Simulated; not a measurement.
Zr9S18N (charge −1): geometry relaxation (part 3 of 3)

The same run, continued: Zr9S18N (defect cell, 28 atoms in the cell, total charge −1); DFT PBE, scalar-relativistic, plane waves, PAW, no spin polarisation; cutoff 420 eV, 2×2×2 k-mesh, Gaussian smearing of 0.01 eV. The structure derives from a Materials Project entry. It belongs to a series of runs on one base structure; here: N interstitial, charge -1, atoms relaxed at the host's cell.

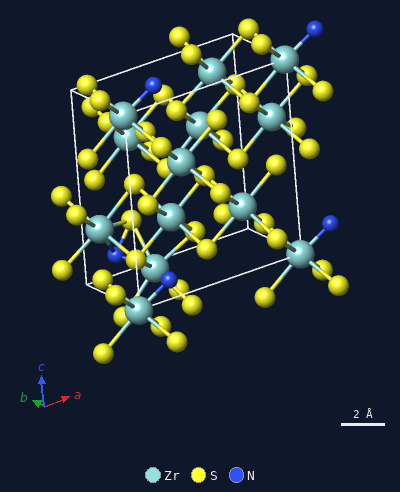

*The geometry at step 19 of the log (ball-and-stick view of the cell of the calculation, seen slightly off an axis; bonded neighbours outside the cell are drawn too).*

## Trajectory as extended XYZ, continued
```
28
Lattice="5.5278 3.1915 6.7579 -5.5278 3.1915 6.7579 0.0000 -6.3830 6.7579" Properties=species:S:1:pos:R:3:forces:R:3 step=12 energy=-54309.86889
Zr    3.6498   -0.0493   13.4356    0.0440   0.0242   0.0429
Zr    1.7965    3.0856   13.2868   -0.0544   0.0954   0.0437
Zr    1.7917   -3.1403    6.7877   -0.0943  -0.1546  -0.1327
Zr    0.0620    0.0170    0.3731    0.0614  -0.0645   0.0466
Zr   -0.0854    0.0392    6.7878    0.0391  -0.0957  -0.0052
Zr   -0.0945   -0.0584   13.4638    0.0380   0.1222   0.0256
Zr   -2.0472    3.1956    7.1640   -0.2412  -0.0618   0.0835
Zr    3.6494    0.0204    6.8043    0.0549   0.0547   0.0819
Zr    1.7539    3.2236    6.7907    0.1414  -0.0601   0.0108
S    -0.1426   -2.2034   12.1810   -0.0204   0.0058  -0.0125
S    -1.9201    1.1014   12.0612   -0.0392  -0.0096  -0.0016
S     3.6898   -2.1910   12.1771    0.0315  -0.0380  -0.0382
S     1.7899    1.0854    5.3567   -0.0273  -0.0307  -0.0356
S     1.7700    0.9838   11.9500    0.0264   0.0187  -0.0043
S    -3.7174   -2.1494   12.2287   -0.0824   0.1027  -0.1897
S    -0.0581    4.3931   12.1811    0.0330  -0.0142  -0.0394
S    -0.0261   -2.0925    5.3024    0.0043   0.0424  -0.0208
S    -1.8902    1.2025    5.4016   -0.0311  -0.0282  -0.0497
S    -1.9445   -1.0874    8.1213   -0.0276   0.0179   0.0274
S    -3.6365    1.5476    8.5937    0.0237   0.0423   0.0023
S     1.7818   -1.0273    8.2360   -0.0011   0.0505   0.0150
S    -0.1104   -4.0365    8.2791   -0.0337   0.0036  -0.0112
S    -0.0052    2.0891    8.3176   -0.0077   0.0344   0.0536
S    -0.0184    2.0858   14.8801    0.0158   0.0620   0.0257
S    -1.8639   -0.8631   15.0583    0.0858   0.0351   0.0137
S     3.5832    2.0981    8.3113    0.0547   0.0226   0.0052
S     1.7889   -1.0245   14.9457   -0.0327  -0.0089   0.0156
N     1.7464    0.0726    1.5400    0.0391  -0.1673   0.0483
28
Lattice="5.5278 3.1915 6.7579 -5.5278 3.1915 6.7579 0.0000 -6.3830 6.7579" Properties=species:S:1:pos:R:3:forces:R:3 step=15 energy=-54309.95736
Zr    3.6330   -0.0210   13.4921    0.0009   0.0351  -0.0388
Zr    1.8098    3.1374   13.3696    0.0199  -0.0212   0.0786
Zr    1.7836   -3.1832    6.6823   -0.0490  -0.0168   0.0534
Zr   -0.0061    0.0260    0.2916   -0.1506   0.2303  -0.0943
Zr   -0.0507    0.0319    6.8294    0.0166  -0.0146  -0.0419
Zr   -0.0933   -0.0297   13.4689    0.0151   0.0283   0.0521
Zr   -2.0632    3.1561    7.1337    0.0045   0.0631  -0.0230
Zr    3.6451    0.0149    6.8853    0.0050   0.0227  -0.0256
Zr    1.7498    3.2365    6.7505   -0.0269  -0.0127   0.0180
S    -0.1443   -2.1770   12.1665   -0.0062  -0.0001  -0.0189
S    -1.9047    1.1486   12.0669    0.0107  -0.0108   0.0056
S     3.6632   -2.1421   12.1448   -0.0126  -0.0015  -0.0197
S     1.7967    1.0738    5.3731   -0.0089  -0.0129   0.0091
S     1.7835    1.0301   12.0090    0.0030  -0.0110  -0.0041
S    -3.7493   -2.1243   12.1463    0.0215   0.0415   0.0050
S    -0.0578    4.3812   12.2054    0.0172  -0.0698  -0.0012
S    -0.0631   -2.0539    5.2996   -0.0058  -0.0052   0.0125
S    -1.8967    1.1870    5.3993   -0.0193  -0.0319  -0.0199
S    -1.9136   -1.0945    8.1848   -0.0330   0.0344  -0.0057
S    -3.4326    1.4852    8.6746    0.2083  -0.1054   0.1560
S     1.7722   -1.0486    8.2456    0.0110   0.0139  -0.0068
S    -0.0749   -4.0548    8.2485   -0.0077   0.0001  -0.0042
S    -0.0002    2.1287    8.3102    0.0722   0.0026  -0.0144
S    -0.0373    2.0880   14.9334   -0.0098   0.0110   0.0085
S    -1.9002   -0.8890   15.0127    0.0074  -0.0202   0.0100
S     3.5921    2.1457    8.3159    0.0119  -0.0039   0.0000
S     1.7687   -1.0289   14.9585    0.0027  -0.0004  -0.0086
N     1.6828   -0.1060    1.4185   -0.0979  -0.1445  -0.0817
28
Lattice="5.5278 3.1915 6.7579 -5.5278 3.1915 6.7579 0.0000 -6.3830 6.7579" Properties=species:S:1:pos:R:3:forces:R:3 step=19 energy=-54310.61275
Zr    3.5913    0.0657   13.4970   -0.1224   0.1245  -0.1024
Zr    1.7753    3.3524   13.6484   -0.1896   0.1639   0.2959
Zr    1.7584   -3.2067    6.6941   -0.0264   0.1707   0.1206
Zr   -0.0678    0.0444    0.0077    0.2036   0.0484  -0.3164
Zr   -0.0052    0.0307    6.8363   -0.1011   0.0129   0.0433
Zr   -0.0944    0.0146   13.5644    0.1757   0.0528  -0.0579
Zr   -2.0601    3.0976    7.1439    0.1533   0.1955  -0.0119
Zr    3.6516    0.0597    6.8919   -0.1092   0.1162  -0.0419
Zr    1.7279    3.2667    6.6823    0.1562  -0.0030   0.0730
S    -0.1876   -2.1038   12.1873   -0.1023  -0.0093  -0.0011
S    -1.8815    1.1518   12.1359   -0.0379  -0.0880  -0.0191
S     3.5733   -2.0489   12.0403    0.0145  -0.0712  -0.0162
S     1.7866    1.0778    5.3498    0.0296   0.0006  -0.0212
S     1.7383    1.2181   12.1616   -0.0344  -0.1646  -0.0256
S    -3.6976   -2.0769   12.0849   -0.0267  -0.1091   0.0334
S    -0.1226    4.2665   12.1019    0.0841  -0.0055  -0.0114
S    -0.0698   -2.0341    5.2994    0.0461  -0.0601   0.0044
S    -1.9178    1.1769    5.4569    0.0160  -0.0510   0.0464
S    -1.8007   -1.1390    8.2554    0.0160  -0.0288  -0.0305
S    -3.0773    1.4380    8.9288   -0.7753   1.3892  -0.8708
S     1.7819   -1.0443    8.2528    0.0120  -0.0360  -0.0218
S    -0.0829   -4.1610    8.1774    0.0636  -0.1188   0.0132
S     0.0830    2.1575    8.2852    0.0050  -0.0092  -0.0050
S    -0.0751    2.1670   15.0524    0.0282   0.0587   0.0456
S    -1.9573   -0.9637   15.0442   -0.0362  -0.0905   0.0569
S     3.6230    2.2418    8.2334   -0.0677  -0.0767  -0.0395
S     1.7729   -1.0265   14.9674    0.0096   0.0120  -0.0039
N     1.5268   -0.7044    1.0360    0.6154  -1.4237   0.8623
28
Lattice="5.5278 3.1915 6.7579 -5.5278 3.1915 6.7579 0.0000 -6.3830 6.7579" Properties=species:S:1:pos:R:3:forces:R:3 step=22 energy=-54311.01310
Zr    3.5945    0.0575   13.4721    0.0846   0.0800   0.0519
Zr    1.7701    3.3981   13.8716   -0.0092  -0.0046  -0.0323
Zr    1.7522   -3.1744    6.7851   -0.0538   0.0268  -0.0208
Zr   -0.0233    0.0095   -0.2471    0.2427  -0.1193   0.2588
Zr   -0.0591    0.0430    6.8935   -0.1216   0.0149  -0.0688
Zr   -0.0470    0.0292   13.5676    0.0067   0.0108  -0.0549
Zr   -2.0603    3.1555    7.1085    0.0246  -0.0140  -0.0092
Zr    3.6274    0.0692    6.7998    0.0038   0.0117  -0.0369
Zr    1.7606    3.2462    6.7151   -0.0333  -0.0757   0.0595
S    -0.1833   -2.1153   12.2150   -0.0531   0.0274   0.0128
S    -1.8891    1.0999   12.1294   -0.0055  -0.0168   0.0053
S     3.5459   -2.0444   11.9807   -0.0002  -0.0178  -0.0259
S     1.7503    1.0685    5.3446    0.0170   0.0154  -0.0055
S     1.7405    1.2263   12.2113   -0.0645  -0.0004   0.0239
S    -3.6351   -2.0529   12.0563    0.0023   0.0780  -0.0640
S    -0.0336    4.1694   12.0580   -0.1107  -0.0131  -0.0314
S    -0.0546   -2.0453    5.3362    0.0184   0.0072   0.0282
S    -1.9499    1.1195    5.5294    0.1047  -0.0019   0.0208
S    -1.8285   -1.1291    8.3054    0.0354  -0.1430  -0.0680
S    -3.1429    1.8141    9.0271   -0.0394   0.0559   0.0110
S     1.8066   -1.0406    8.2538    0.0391  -0.0427   0.0275
S    -0.0982   -4.2804    8.1167    0.0527  -0.0157   0.0359
S     0.0682    2.1517    8.2990    0.1039   0.0756  -0.0349
S    -0.1135    2.1767   15.0815   -0.0542  -0.0030   0.0259
S    -1.9483   -0.9793   15.0735   -0.0043  -0.0075   0.0303
S     3.6672    2.2258    8.1287    0.0088  -0.0017   0.0044
S     1.8025   -1.0334   14.9739   -0.0127  -0.0244   0.0202
N     1.4733   -0.8471    0.9303   -0.1820   0.0979  -0.1640
28
Lattice="5.5278 3.1915 6.7579 -5.5278 3.1915 6.7579 0.0000 -6.3830 6.7579" Properties=species:S:1:pos:R:3:forces:R:3 step=26 energy=-54311.02878
Zr    3.6071    0.0441   13.4762    0.0005   0.0000  -0.0002
Zr    1.7590    3.3910   13.8550   -0.0007  -0.0011  -0.0019
Zr    1.7502   -3.1634    6.7922    0.0000  -0.0010   0.0005
Zr    0.0008    0.0021   -0.2307   -0.0010   0.0010   0.0043
Zr   -0.0756    0.0466    6.8918   -0.0012  -0.0005   0.0018
Zr   -0.0465    0.0290   13.5722    0.0002   0.0005   0.0017
Zr   -2.0551    3.1677    7.0968    0.0012   0.0022  -0.0015
Zr    3.6171    0.0697    6.7926    0.0001   0.0006  -0.0001
Zr    1.7684    3.2411    6.7179   -0.0015  -0.0008   0.0002
S    -0.1901   -2.1091   12.2195    0.0011  -0.0014  -0.0013
S    -1.8920    1.0950   12.1326    0.0010  -0.0007  -0.0008
S     3.5523   -2.0483   11.9832    0.0024  -0.0008   0.0007
S     1.7467    1.0704    5.3412    0.0011   0.0004  -0.0007
S     1.7336    1.2231   12.2196    0.0015  -0.0009  -0.0005
S    -3.6355   -2.0354   12.0488    0.0023   0.0010  -0.0006
S    -0.0529    4.1698   12.0490    0.0008  -0.0019   0.0000
S    -0.0516   -2.0440    5.3411    0.0001  -0.0005  -0.0006
S    -1.9393    1.1219    5.5262    0.0005   0.0001   0.0003
S    -1.8310   -1.1462    8.2933    0.0008   0.0002  -0.0006
S    -3.1407    1.8158    9.0130   -0.0037   0.0023  -0.0001
S     1.8066   -1.0405    8.2579   -0.0010   0.0001   0.0001
S    -0.0868   -4.2841    8.1309   -0.0017  -0.0003   0.0007
S     0.0793    2.1627    8.2929    0.0010  -0.0003   0.0004
S    -0.1206    2.1845   15.0834   -0.0004  -0.0006  -0.0002
S    -1.9499   -0.9843   15.0831    0.0000   0.0016   0.0000
S     3.6690    2.2213    8.1311   -0.0007   0.0010   0.0007
S     1.8032   -1.0386   14.9776    0.0003  -0.0001   0.0001
N     1.4669   -0.8441    0.9284   -0.0032   0.0000  -0.0024
```

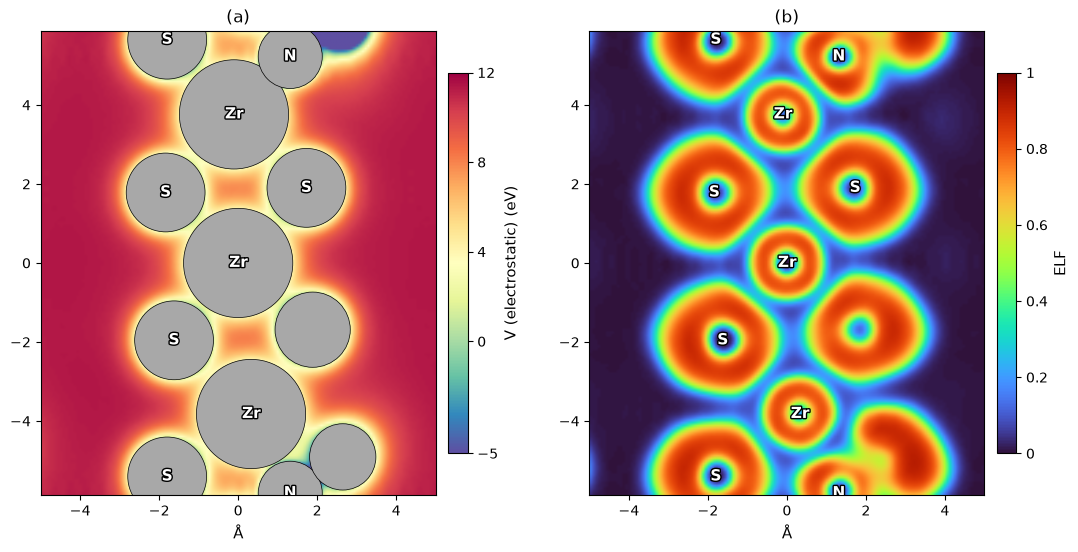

*(a) electrostatic potential (local pseudopotential plus Hartree) felt by an electron; (b) ELF on the (110) plane of the calculation cell. Grey discs, where drawn, cover atomic cores.*

Zr–N (2.05 Å): the ELF peaks at about 0.80 in the valence shell of N, 0.6 Å from its nucleus, and drops to about 0.25 between the two atoms. Zr–S (2.54 Å): the ELF is about 0.40 at the midpoint. Zr–N (2.25 Å): the ELF peaks at about 0.80 in the valence shell of N, 0.6 Å from its nucleus, and drops to about 0.20 between the two atoms. Zr–S (2.58 Å): the ELF is about 0.40 at the midpoint. Zr–S (2.63 Å): the ELF is about 0.35 at the midpoint. The strong features right at Zr lie inside the PAW spheres (semicore, d or f shells) and say nothing about bonding. Outside the cores the potential energy rises away from the atoms and is highest about 2.2 Å from the nearest atoms; outside the discs it spans about 16 eV, and its zero is arbitrary. In a PAW calculation such maps are meaningful between the atoms, not at the nuclei.

This output came from the following input.

## The input
```yaml
crystal:
  lattice:
    - [5.5278124674, 3.1914840161, 6.7579086874]
    - [-5.5278124674, 3.1914840161, 6.7579086874]
    - [0.0, -6.3829680322, 6.7579086874]
  atoms:
    - { symbol: Zr, position: [1.0013314988, 0.333240592, 0.6712896705] }
    - { symbol: Zr, position: [0.9851959928, 0.6583507433, 0.3359922537] }
    - { symbol: Zr, position: [0.3307568695, 0.0050845729, 0.6627440428] }
    - { symbol: Zr, position: [0.0210943685, 0.0139515113, 0.0180338558] }
    - { symbol: Zr, position: [0.332674116, 0.3363941744, 0.3332291774] }
    - { symbol: Zr, position: [0.6687221353, 0.6759748093, 0.6684441927] }
    - { symbol: Zr, position: [0.3361739021, 0.6583757745, -0.0151314647] }
    - { symbol: Zr, position: [0.6631467969, 0.0051664284, 0.3304458899] }
    - { symbol: Zr, position: [0.6715430943, 0.3331822526, 0.0009565137] }
    - { symbol: S, position: [0.4872221267, 0.485190702, 0.809830237] }
    - { symbol: S, position: [0.4841454558, 0.8210468787, 0.4837445789] }
    - { symbol: S, position: [0.8261255268, 0.1534945693, 0.8257492473] }
    - { symbol: S, position: [0.4836130881, 0.1558709787, 0.1475785029] }
    - { symbol: S, position: [0.8102074737, 0.4851224803, 0.4869790621] }
    - { symbol: S, position: [0.1453604169, 0.8316165976, 0.8256156985] }
    - { symbol: S, position: [0.8260178955, 0.8316213013, 0.145118464] }
    - { symbol: S, position: [0.1477070574, 0.1524654831, 0.4822448317] }
    - { symbol: S, position: [0.1465341818, 0.4863229367, 0.1454468678] }
    - { symbol: S, position: [0.1786480563, 0.5226321985, 0.5088530972] }
    - { symbol: S, position: [0.2042730798, 0.8321391528, 0.2084723947] }
    - { symbol: S, position: [0.5131838782, 0.1882915283, 0.5129055972] }
    - { symbol: S, position: [0.197425, 0.1977822376, 0.8365450732] }
    - { symbol: S, position: [0.5091245042, 0.5226414259, 0.1782595884] }
    - { symbol: S, position: [0.8514729257, 0.8508181754, 0.5118195721] }
    - { symbol: S, position: [0.5120480934, 0.8508129083, 0.8511339388] }
    - { symbol: S, position: [0.8363974304, 0.1993759164, 0.1928786603] }
    - { symbol: S, position: [0.849173431, 0.5217515734, 0.8489005258] }
    - { symbol: "N", position: [0.1573640328, 0.0250954012, 0.1573633163] }
  host:
    lattice:
      - [3.6852083116, 0.0, 0.0]
      - [-1.8426041558, 3.1914840161, 0.0]
      - [0.0, 0.0, 6.7579086874]
    atoms:
      - { symbol: Zr, position: [0.0, 0.0, 0.0] }
      - { symbol: S, position: [0.6666666667, 0.3333333333, 0.7856836291] }
      - { symbol: S, position: [0.3333333333, 0.6666666667, 0.2143163709] }
total_charge: -1
basis:
  ecutwfc: 420
  xc_grid: 2
kpoints:
  mp_grid: { grid: [2, 2, 2], shift: [0.5, 0.5, 0.5] }
hamiltonian:
  xc: pbe
scf:
  occupations: { method: gaussian, width: 0.01 }
output:
  forces: true
  stress: false
  eigenvalues: true
  charged_corrections:
    defect_position: [0.16666667, 0.16666667, 0.16666667]
    epsilon: [[53.0185, 0.0, 0.0], [0.0, 53.0185, 0.0], [0.0, 0.0, 3.7275]]
  write_density: true
  write_potential: true
  elf: true
  volumetric_format: npy
relax:
  adjacent_minimum: "off"
  f_tol: 0.025
  max_steps: 45
```

Command:
```bash
dft run input.yaml --threads 4 --pin off --max-ram 10240MiB --backend cpu --events-out ev --progress --plain --runs-dir out
```

## Results in brief

- outcome: converged
- electrons treated: 222
- free energy: −54311.0288 eV
- Fermi energy: 5.833 eV
- gap on the k-point mesh: 1.32 eV
- final volume: 715.34 Å³
- largest force (length of the vector) at the end: 0.005 eV/Å
- hardware: 4 threads of Oxide Virtual Turin-like (Zen 5), 32 GiB of memory available, shared host
- wall time: 5.9 min (CPU time 21 min)
- peak memory: 2.2 GiB

The cell is charged and computed with a neutralising background, so its energy and pressure depend on the cell and aren't those of a real crystal.
